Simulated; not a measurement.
# Calculations on Ge₂Pt

Part 1: Relaxation

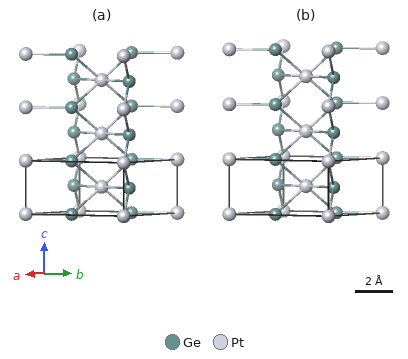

The structure of a crystal of Ge2Pt (set up in Pnnm) before (left) and after (right) a relaxation, at one scale.

Style: ball-and-stick. Shown: the cell of the calculation, repeated 1 × 1 × 3 with one cell outlined, from a free direction.

Method: DFT PBE, scalar-relativistic, plane waves, PAW.

The input:
```yaml
crystal:
  lattice:
    - [5.779, 0.0, 0.0]
    - [0.0, 6.197, 0.0]
    - [0.0, 0.0, 2.914]
  atoms:
    - { symbol: Ge, position: [0.17, 0.625, 0.0] }
    - { symbol: Ge, position: [0.83, 0.375, 0.0] }
    - { symbol: Ge, position: [0.33, 0.125, 0.5] }
    - { symbol: Ge, position: [0.67, 0.875, 0.5] }
    - { symbol: Pt, position: [0.0, 0.0, 0.0] }
    - { symbol: Pt, position: [0.5, 0.5, 0.5] }
basis:
  ecutwfc: 420
kpoints:
  mp_grid: { grid: [6, 6, 12] }
hamiltonian:
  xc: pbe
scf:
  occupations: { method: gaussian, width: 0.1 }
output:
  forces: true
  stress: true
  eigenvalues: true
  write_density: true
  write_potential: true
  elf: true
  volumetric_format: npy
relax:
  adjacent_minimum: "off"
  f_tol: 0.005
  max_steps: 80
  cell: { stress_tol: 0.05 }
```

Launched with:
```bash
dft run input.yaml --threads 4 --pin off --max-ram 10240MiB --backend cpu --events-out ev --progress --plain --runs-dir out
```

> Summarise the run.

After 5 accepted moves (6 points after the start) the energy has fallen by 18.2 meV per atom. The largest force component goes from 0.31 to 0.00093 eV/Å. Pressure: 6.47 GPa at the start and 0.00 GPa at the end. The SCF was repeated once at an unchanged geometry on a basis and grid sized afresh for the cell, which shifted the energy by 0.3 meV per atom at most. The largest moves relative to the cell, 0.017 Å, are those of Ge1, Ge2, Ge3 and Ge4. Ge3 goes along [1 3 0]. Pt stays in place. Cell: a 5.779 → 5.825 Å (+0.8 %), b 6.197 → 6.273 Å (+1.2 %), c 2.914 → 2.998 Å (+2.9 %). Volume +5.0 %. Near-neighbour distances that change, for instance: Ge1–Pt6 2.522 → 2.569 Å, Ge1–Ge2 2.502 → 2.541 Å, Ge1–Pt5 2.523 → 2.535 Å. The space group stays Pnnm (No. 58). Cost: 71 s on 4 threads of Arm Neoverse V1, with other jobs on the host, peak memory 0.81 GiB.

Part 2: Relaxation

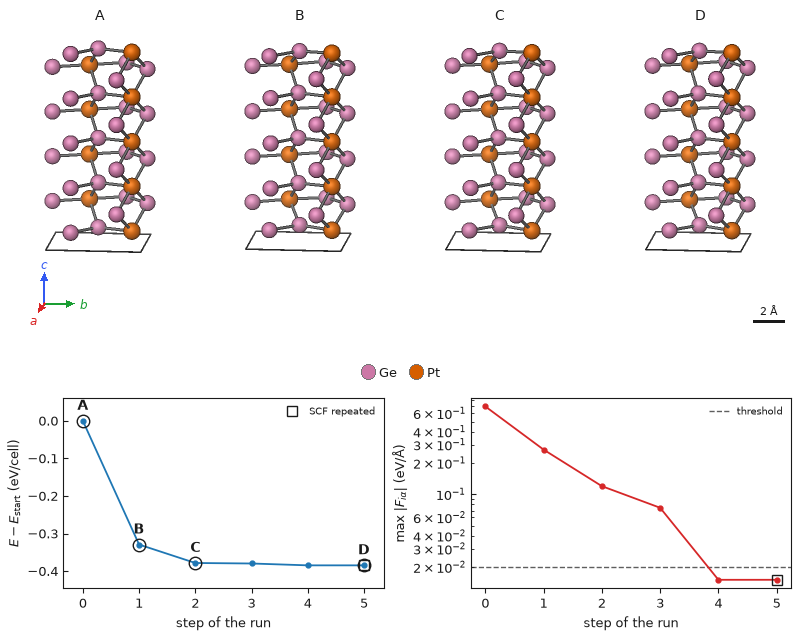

Frames of a relaxation of a slab of composition Ge₂Pt (cut from the Pnnm phase), marked on the history of the run. A ball-and-stick model of the cell of the calculation, outlined in the plane, without the vacuum (origin shifted), seen from a free direction.

Case: (0 0 1) slab, atoms relaxed. The slab is the (0 0 1) face of Ge2Pt.

These are results of DFT PBE, scalar-relativistic, plane waves, PAW, not measurements. (plane-wave cutoff 420 eV; k-point mesh 6 × 6 × 1; occupations gaussian; smearing width 0.1 eV; no spin polarisation; dipole correction; atoms relaxed in a fixed cell; force threshold 0.02 eV/Å; at most 60 steps)

**What happens along the run?**

After 4 accepted moves (5 points after the start) the energy has fallen by 0.384 eV per cell of the calculation. Largest force component: 0.7 eV/Å at the start, 0.015 eV/Å at the end. 1 step only repeated the SCF at the same geometry. The largest moves relative to the layer's centre, 0.17 Å, are those of Ge atoms. Largest moves by element: Ge 0.17 Å, Pt 0.06 Å. The cell stays as it was. Near-neighbour distances that change, for instance: Ge–Pt 2.569 → 2.486 Å, Ge–Pt 2.535 → 2.455 Å, Ge–Ge 2.541 → 2.610 Å, Ge–Pt 2.569 → 2.622 Å. Bond angles that change, for instance: Ge–Pt–Ge 108.6° → 117.9°, Ge–Pt–Ge 180.0° → 174.2°, Ge–Pt–Ge 180.0° → 174.5°. The run took 23 min on 4 threads of Arm Neoverse V1, on a shared host, peak memory 6.3 GiB. Energy changes below include the shifts from bases selected anew. From step 0 to 1: Ge atoms move most (0.19 Å), energy −0.329 eV per cell of the calculation. From step 1 to 2: Ge atoms move most (0.03 Å), energy −49.0 meV per cell of the calculation. From step 2 to 5: Pt atoms move most (0.02 Å), energy −6.3 meV per cell of the calculation.

Part 3: A change

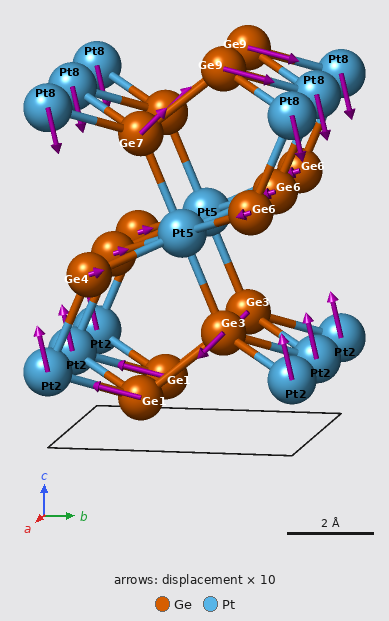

A (0 1 0) slab of Ge2Pt as cut from the relaxed bulk. The purple arrows show how the atoms are displaced, magnified 10 times. The picture is a ball-and-stick view of the 2 × 1 repeat of the cell, outlined in the plane, without the vacuum, seen slightly off an axis.

All numbers below come from DFT PBE, scalar-relativistic, plane waves, PAW. Set-up: plane-wave cutoff 420 eV; occupations gaussian; smearing width 0.1 eV; no spin polarisation. The k-mesh is chosen for each cell (12×6×6, 12×6×1).

Question: What was done to the structure, and with what result?

Answer: The atoms of the slab are relaxed at the bulk's in-plane cell. The surface energy (mean of the two faces) falls from 1.11 to 1.05 J/m². The top spacing, between the Ge and Pt planes, goes from 0.80 to 0.88 Å (+10.2 %), the bottom one (Ge to Pt) from 0.80 to 0.88 Å (+10.2 %). The work function of the top face goes from 4.63 to 4.58 eV. The cell stays as it was. The largest moves relative to the layer's centre, 0.13 Å, are those of Ge1 and Ge9. Ge9 goes at 77° to the normal (−c side). By element the largest moves are Ge 0.13 Å, Pt 0.11 Å. Among the bonded contacts that change: Ge–Pt 2.535 → 2.472 to 2.571 Å, Ge–Pt 2.569 → 2.524 to 2.549 Å, Ge–Ge 2.541 → 2.531 to 2.582 Å.
